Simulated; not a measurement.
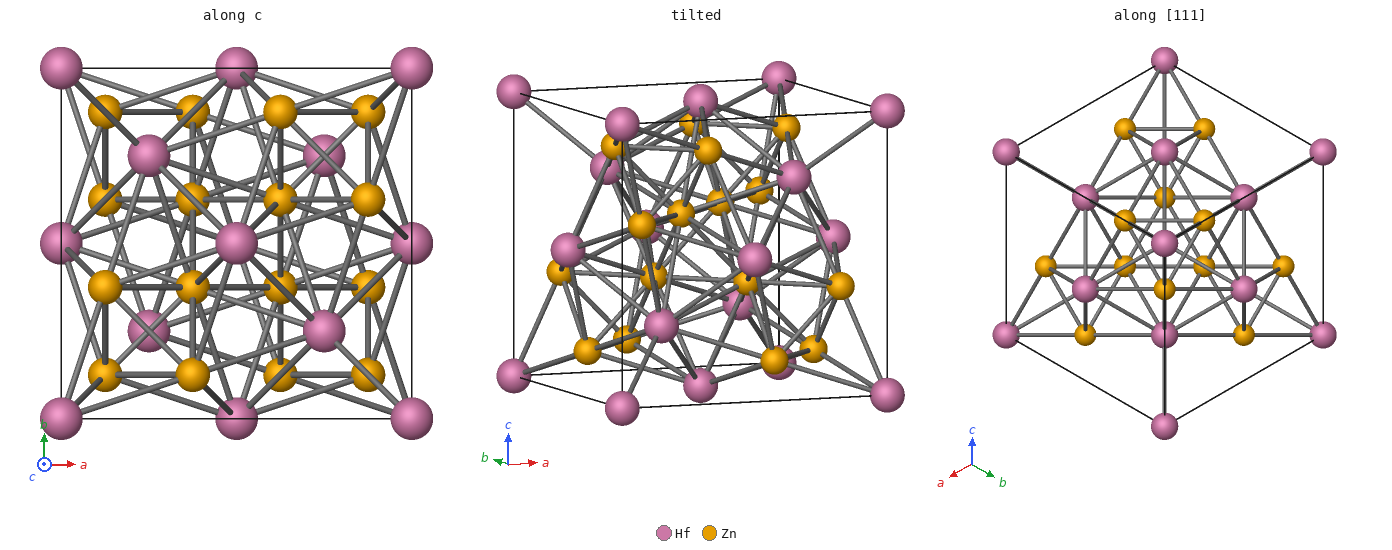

Ball-and-stick representation of a periodic structure, projected along the c axis, slightly off an axis and along [111]. One conventional unit cell is framed, with atoms on its boundary repeated.

- The stoichiometry is HfZn$_{2}$.
- The atoms follow space group Fd-3m (No. 227); the Bravais lattice is face-centred cubic.
- Prototype: cubic Laves phase (C15, MgCu₂ type).
- The cell has 24 atoms, namely 8 Hf, 16 Zn.
- The Hf atoms are each bonded to twelve Zn and four Hf. Zn bonds to six Hf and six Zn.
- The bonds build a three-dimensional framework.

The model was built from a structure as deposited in the Crystallography Open Database. This is the structure after a relaxation with DFT PBEsol, scalar-relativistic, plane waves, PAW.

Timing: a run of the PBEsol cell relaxation behind this (6 atoms in its input) took 71 s (wall time) on one thread of Arm Neoverse V1, with a peak memory of 0.49 GiB. The host was shared, and the program was a development build.
